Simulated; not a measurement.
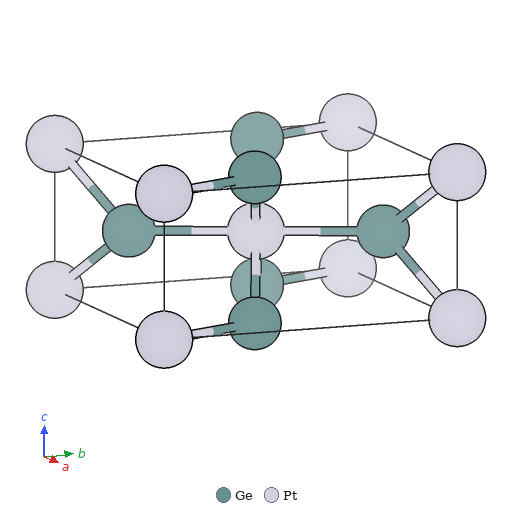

System: Ge₂Pt, space group Pnnm (No. 58). The picture shows the conventional cell.

Structure:
```xyz
6
Lattice="5.7750 0.0000 0.0000 0.0000 6.2092 0.0000 0.0000 0.0000 2.9194" Properties=species:S:1:pos:R:3 pbc="T T T"
Ge    0.9647    3.9015    0.0000
Ge    4.8102    2.3077    0.0000
Ge    1.9227    0.7969    1.4597
Ge    3.8522    5.4123    1.4597
Pt    0.0000    0.0000    0.0000
Pt    2.8875    3.1046    1.4597
```

One of the inputs:
```
crystal:
  lattice:
    - [5.779, 0.0, 0.0]
    - [0.0, 6.197, 0.0]
    - [0.0, 0.0, 2.914]
  atoms:
    - { symbol: Ge, position: [0.17, 0.625, 0.0] }
    - { symbol: Ge, position: [0.83, 0.375, 0.0] }
    - { symbol: Ge, position: [0.33, 0.125, 0.5] }
    - { symbol: Ge, position: [0.67, 0.875, 0.5] }
    - { symbol: Pt, position: [0.0, 0.0, 0.0] }
    - { symbol: Pt, position: [0.5, 0.5, 0.5] }
basis:
  ecutwfc: 420
kpoints:
  mp_grid: { grid: [6, 6, 12] }
hamiltonian:
  xc: pbesol
scf:
  occupations: { method: gaussian, width: 0.1 }
output:
  forces: true
  stress: true
  eigenvalues: true
relax:
  adjacent_minimum: "off"
  f_tol: 0.005
  max_steps: 80
  cell: { stress_tol: 0.05 }
```

Launched with:
```bash
dft run input.yaml --threads 1 --pin off --max-ram 2560MiB --backend cpu --events-out ev --progress --plain --runs-dir out
```

Calculation: third-order Birch-Murnaghan fit to density functional energies at scaled volumes of the given relaxed cell, shape and atoms relaxed at each volume; energies count from the fitted minimum; plane waves with PAW datasets, Γ-centred k mesh. Level: PBEsol, no spin polarisation.

wave cutoff 420 eV; k mesh 6×6×12; occupations Gaussian; smearing width 0.1 eV.

Predict the energy above the minimum and pressure against volume. The volume takes the values 16.401, 16.924, 17.447, 17.971, 18.494 Å³/atom.

A third-order Birch–Murnaghan fit gives V0 = 17.45 Å³/atom, B0 = 121 GPa. The energy above the minimum is 27.6 meV/atom at volume 16.401 Å³/atom and 20.5 meV/atom at 18.494 Å³/atom; the lowest computed point is at volume 17.447 Å³/atom (0.0 meV/atom), and no other minimum shows among the points. The pressure falls from 9.15 GPa at volume 16.401 Å³/atom to −5.73 GPa at 18.494 Å³/atom, and changes sign near 17.45 Å³/atom. The solid is metallic at every point.

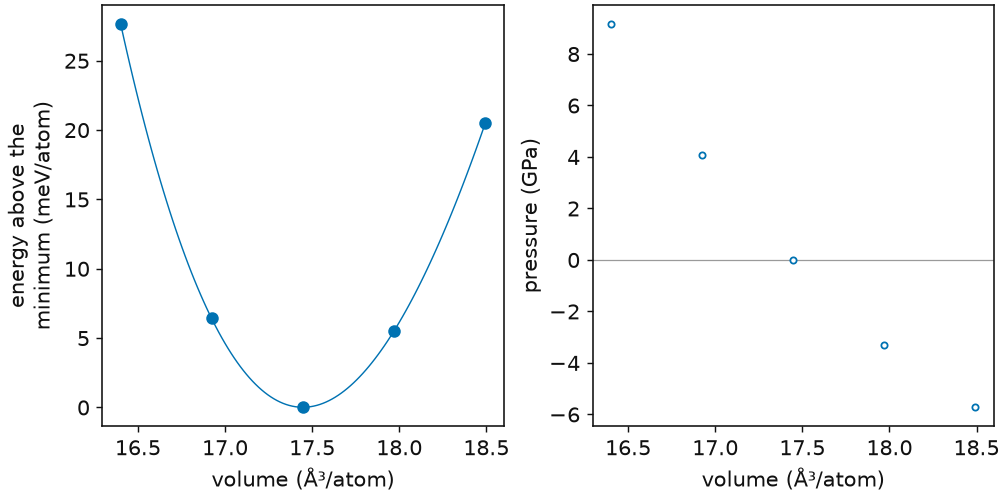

Wall times with 6 atoms in the input, where recorded: PBEsol fixed-volume relaxation (4 runs), 2.4 to 2.9 min each; PBEsol cell relaxation, 3.7 min. They ran on one thread of Arm Neoverse V2. This isn't a like-for-like benchmark. The hosts were shared, and the program was a development build.
